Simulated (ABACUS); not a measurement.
Run report: SnS$_{2}$, band-structure run (part 1 of 2)

The run: band-structure run of SnS$_{2}$ (P-3m1, 3 atoms in the cell). Method and program: Kohn-Sham DFT of a periodic cell, PBE, PseudoDojo NC SR 0.5 PBE standard, no spin polarisation (ABACUS 3.10.1).

The structure derives from an entry of the Crystallography Open Database. It belongs to a series of runs on one base structure; here: bands on the converged density.

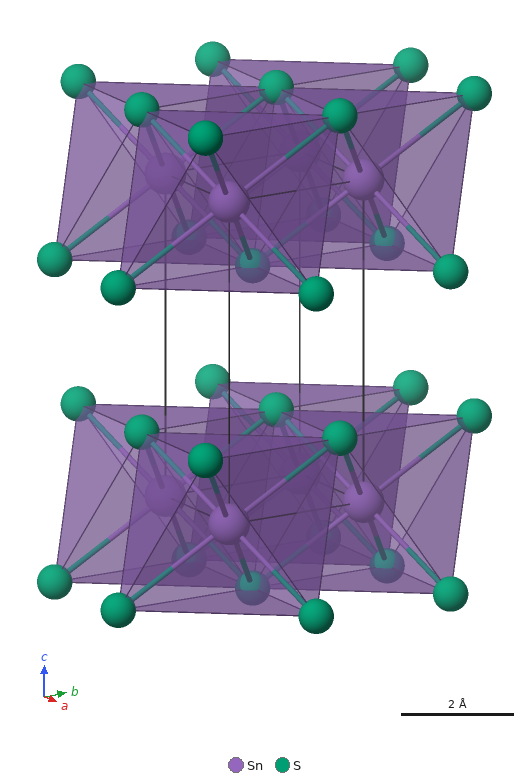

**Figure 1.** The structure (polyhedral view of the cell of the calculation, seen slightly off an axis; polyhedra are completed across the faces of the cell).

**Input**
```
INPUT_PARAMETERS
suffix              SnS2
calculation         nscf
basis_type          pw
pseudo_dir          ./
symmetry            -1
dft_functional      pbe
ecutwfc             73.0
pseudo_rcut         10
nspin               1
nbands              23
ks_solver           dav
smearing_method     fd
smearing_sigma      0.00367493
scf_thr             1e-08
scf_nmax            100
mixing_type         broyden
mixing_beta         0.7
init_chg            file
pw_diag_thr         1e-07
out_band            1
kpar                4
```

**File STRU**
```
ATOMIC_SPECIES
Sn 118.7100 Sn.upf
S 32.0600 S.upf

LATTICE_CONSTANT
6.8767133675

LATTICE_VECTORS
1.0000000000 0.0000000000 0.0000000000
-0.5000000000 0.8660254038 0.0000000000
0.0000000000 0.0000000000 1.6125309151

ATOMIC_POSITIONS
Cartesian

Sn
0.0
1
0.0000000000 0.0000000000 0.0000000000 1 1 1

S
0.0
2
0.5000000000 0.2886751346 1.2093981863 1 1 1
-0.0000000001 0.5773502692 0.4031327288 1 1 1
```

**File KPT**
```
K_POINTS
12
Line
0.00000000 0.00000000 0.00000000 10 // G
0.50000000 0.00000000 0.00000000 10 // M
0.33333333 0.33333333 0.00000000 10 // K
0.00000000 0.00000000 0.00000000 10 // G
0.00000000 0.00000000 0.50000000 10 // A
0.50000000 0.00000000 0.50000000 10 // L
0.33333333 0.33333333 0.50000000 10 // H
0.00000000 0.00000000 0.50000000 1 // A
0.50000000 0.00000000 0.50000000 10 // L
0.50000000 0.00000000 0.00000000 1 // M
0.33333333 0.33333333 0.00000000 10 // K
0.33333333 0.33333333 0.50000000 1 // H
```

Command:
```bash
OMP_NUM_THREADS=1 mpirun -np 4 abacus > log
```

**Log**
```
ABACUS v3.10.1

               Atomic-orbital Based Ab-initio Computation at UStc

 ------------------------------------------------------------------------------------

 READING GENERAL INFORMATION
                           global_out_dir = OUT.SnS2/
                           global_in_card = INPUT
                               pseudo_dir = ./
                              orbital_dir =
                                    DSIZE = 4
                                    GSIZE = 1

 READING UNITCELL INFORMATION
                                    ntype = 2
                  lattice constant (Bohr) = 6.87671
              lattice constant (Angstrom) = 3.639

 READING ATOM TYPE 1
                               atom label = Sn
                      L=0, number of zeta = 1
                      L=1, number of zeta = 1
                      L=2, number of zeta = 1
             number of atom for this type = 1

 READING ATOM TYPE 2
                               atom label = S
                      L=0, number of zeta = 1
                      L=1, number of zeta = 1
                      L=2, number of zeta = 1
             number of atom for this type = 2

                        TOTAL ATOM NUMBER = 3
CARTESIAN COORDINATES ( UNIT =       6.876713367500 Bohr ).
    atom                   x                   y                   z     mag                  vx                  vy                  vz
tauc_Sn1            0.0000000000        0.0000000000        0.0000000000  0.0000        0.0000000000        0.0000000000        0.0000000000
tauc_S1            0.5000000000        0.2886751346        1.2093981863  0.0000        0.0000000000        0.0000000000        0.0000000000
tauc_S2           -0.0000000001        0.5773502692        0.4031327288  0.0000        0.0000000000        0.0000000000        0.0000000000

                          Volume (Bohr^3) = 454.131
                             Volume (A^3) = 67.2952

 Lattice vectors: (Cartesian coordinate: in unit of a_0)
                   +1                  +0                  +0
                 -0.5           +0.866025                  +0
                   +0                  +0            +1.61253
 Reciprocal vectors: (Cartesian coordinate: in unit of 2 pi/a_0)
                   +1            +0.57735                  -0
                   -0             +1.1547                  -0
                   +0                  -0           +0.620143
 The esolver type has been set to : ksdft_pw

                PAO radial cut off (Bohr) = 10

 Read in pseudopotential file is Sn.upf
                     pseudopotential type = NC
          exchange-correlation functional = PBE
                 nonlocal core correction = 1
                        valence electrons = 14
                                     lmax = 2
                           number of zeta = 3
                     number of projectors = 6
                           L of projector = 0
                           L of projector = 0
                           L of projector = 1
                           L of projector = 1
                           L of projector = 2
                           L of projector = 2
                PAO radial cut off (Bohr) = 10

 Read in pseudopotential file is S.upf
                     pseudopotential type = NC
          exchange-correlation functional = PBE
                 nonlocal core correction = 1
                        valence electrons = 6
                                     lmax = 2
                           number of zeta = 2
                     number of projectors = 6
                           L of projector = 0
                           L of projector = 0
                           L of projector = 1
                           L of projector = 1
                           L of projector = 2
                           L of projector = 2
     initial pseudo atomic orbital number = 17

 SETUP THE ELECTRONS NUMBER
            electron number of element Sn = 14
      total electron number of element Sn = 14
             electron number of element S = 6
       total electron number of element S = 12
            AUTOSET number of electrons:  = 26
                           occupied bands = 13
                                   NBANDS = 23
                                   NLOCAL = 27

%%%%%%%%%%%%%%%%%%%%%%%%%%%%%%%%%%%%%%%%%%%%%%%%%%%%%%%%%%%%%%%%%%%%%%%%%%%%%%%%%%%%%%%%%%%%%%%%%%%%%%%%%%
 Warning: the number of valence electrons in pseudopotential > 4 for Sn: [Kr] 4d10 5s2 5p2
 Pseudopotentials with additional electrons can yield (more) accurate outcomes, but may be less efficient.
 If you're confident that your chosen pseudopotential is appropriate, you can safely ignore this warning.
%%%%%%%%%%%%%%%%%%%%%%%%%%%%%%%%%%%%%%%%%%%%%%%%%%%%%%%%%%%%%%%%%%%%%%%%%%%%%%%%%%%%%%%%%%%%%%%%%%%%%%%%%%

 SETUP THE PLANE WAVE BASIS
 energy cutoff for charge/potential (unit:Ry) = 292
            fft grid for charge/potential = [ 40, 40, 64 ]
                        fft grid division = [ 1, 1, 1 ]
        big fft grid for charge/potential = [ 40, 40, 64 ]
                                     nbxx = 102400
                                     nrxx = 102400

 SETUP PLANE WAVES FOR CHARGE/POTENTIAL
                    number of plane waves = 38263
                         number of sticks = 955

 PARALLEL PW FOR CHARGE/POTENTIAL
     PROC   COLUMNS(POT)             PW
        1            955          38263
 --------------- sum -------------------
        1            955          38263
                            number of |g| = 1835
                                  max |g| = 349.69
                                  min |g| = 0

----------- Double Check Mixing Parameters Begin ------------
mixing_type: broyden
mixing_beta: 0.7
mixing_gg0: 1
mixing_gg0_min: 0.1
mixing_ndim: 8
----------- Double Check Mixing Parameters End ------------

 SETUP K-POINTS
                                    nspin = 1
                                   nkstot = 93
K-POINTS DIRECT COORDINATES
 KPOINTS    DIRECT_X    DIRECT_Y    DIRECT_Z  WEIGHT
       1  0.00000000  0.00000000  0.00000000  1.0000
       2  0.05000000  0.00000000  0.00000000  1.0000
       3  0.10000000  0.00000000  0.00000000  1.0000
       4  0.15000000  0.00000000  0.00000000  1.0000
       5  0.20000000  0.00000000  0.00000000  1.0000
       6  0.25000000  0.00000000  0.00000000  1.0000
       7  0.30000000  0.00000000  0.00000000  1.0000
       8  0.35000000  0.00000000  0.00000000  1.0000
       9  0.40000000  0.00000000  0.00000000  1.0000
      10  0.45000000  0.00000000  0.00000000  1.0000
      11  0.50000000  0.00000000  0.00000000  1.0000
      12  0.48333333  0.03333333  0.00000000  1.0000
      13  0.46666667  0.06666667  0.00000000  1.0000
      14  0.45000000  0.10000000  0.00000000  1.0000
      15  0.43333333  0.13333333  0.00000000  1.0000
      16  0.41666666  0.16666666  0.00000000  1.0000
      17  0.40000000  0.20000000  0.00000000  1.0000
      18  0.38333333  0.23333333  0.00000000  1.0000
      19  0.36666666  0.26666666  0.00000000  1.0000
      20  0.35000000  0.30000000  0.00000000  1.0000
      21  0.33333333  0.33333333  0.00000000  1.0000
      22  0.30000000  0.30000000  0.00000000  1.0000
      23  0.26666666  0.26666666  0.00000000  1.0000
      24  0.23333333  0.23333333  0.00000000  1.0000
      25  0.20000000  0.20000000  0.00000000  1.0000
      26  0.16666666  0.16666666  0.00000000  1.0000
      27  0.13333333  0.13333333  0.00000000  1.0000
      28  0.10000000  0.10000000  0.00000000  1.0000
      29  0.06666667  0.06666667  0.00000000  1.0000
      30  0.03333333  0.03333333  0.00000000  1.0000
[... 63 further k points ...]

           k-point number in this process = 24
       minimum distributed K point number = 23

[... K-POINTS CARTESIAN COORDINATES: 24 rows ...]

[... K-POINTS DIRECT COORDINATES: 24 rows ...]

 SETUP PLANE WAVES FOR WAVE FUNCTIONS
     energy cutoff for wavefunc (unit:Ry) = 73
              fft grid for wave functions = [ 40, 40, 64 ]
                    number of plane waves = 5811
                         number of sticks = 271

 PARALLEL PW FOR WAVE FUNCTIONS
     PROC   COLUMNS(POT)             PW
        1            271           5811
 --------------- sum -------------------
        1            271           5811

 SETUP NONLOCAL PSEUDOPOTENTIALS IN PLANE WAVE BASIS
 Sn non-local projectors:
 projector 1 L=0
 projector 2 L=0
 projector 3 L=1
 projector 4 L=1
 projector 5 L=2
 projector 6 L=2
 S non-local projectors:
 projector 1 L=0
 projector 2 L=0
 projector 3 L=1
 projector 4 L=1
 projector 5 L=2
 projector 6 L=2
      TOTAL NUMBER OF NONLOCAL PROJECTORS = 54

 Init Non-Local PseudoPotential table :
 Init Non-Local-Pseudopotential done.

                                     npwx = 4796

 Make real space PAO into reciprocal space.
       max mesh points in Pseudopotential = 1001
     dq(describe PAO in reciprocal space) = 0.01
                                    max q = 1030

 number of pseudo atomic orbitals for Sn is 3
WARNING: norm of atomic wavefunction # 2 of atomic type Sn is 0.999999, renormalized
WARNING: norm of atomic wavefunction # 3 of atomic type Sn is 0.999616, renormalized

 number of pseudo atomic orbitals for S is 2
WARNING: norm of atomic wavefunction # 2 of atomic type S is 0.999996, renormalized

 -------------------------------------------
 NONSELF-CONSISTENT
```

The ABACUS run behind this: 3 atoms in its input, one SCF iteration, on 4 MPI ranks of Intel Xeon Platinum 8375C (Ice Lake).
